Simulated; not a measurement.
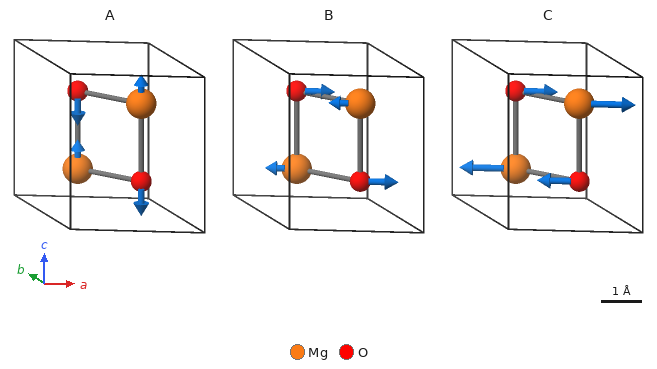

Three optical modes of a crystal of MgO relaxed at 3 GPa at the zone centre, in no order (one member of each degenerate set). Displacements are drawn as blue arrows; their common scale and sign are arbitrary. Style: ball-and-stick. Shown: the cell of the calculation, slightly off an axis.

Level of theory: DFT LDA, scalar-relativistic, plane waves, PAW. Set-up: plane-wave cutoff 420 eV; k-point mesh 12 × 12 × 6; occupations fixed; target pressure 3 GPa; no spin polarisation.

Frequencies are those without the non-analytic (LO–TO) term.

**Order them from the lowest to the highest frequency (imaginary ones first).**

C (298 cm⁻¹), A (413 cm⁻¹), B (530 cm⁻¹). C, E₂g: All motion is along a; atoms of one kind move against one another, with no net shift of any sublattice; it mainly bends the Mg–O bonds; the kinetic energy is shared as Mg 72 %, O 28 %. A, A₂u: The O sublattice moves against the Mg sublattice, along c; it stretches the Mg–O bonds (2.06 Å); the kinetic energy is shared as O 60 %, Mg 40 %. B, E₁u: The O sublattice moves against the Mg sublattice, along a; it stretches short Mg–O bonds (1.98 Å); the kinetic energy is shared as O 60 %, Mg 40 %.

The LDA phonon run behind this took 2.2 min of wall time on one thread of Intel Xeon Platinum 8488C (Sapphire Rapids), with a peak memory of 1.1 GiB. Launch command: `dft run input.yaml --threads 1 --pin off --max-ram 3072MiB --backend cpu --events-out ev --progress --plain --runs-dir out`. The host was shared with other jobs. The program was a development build.
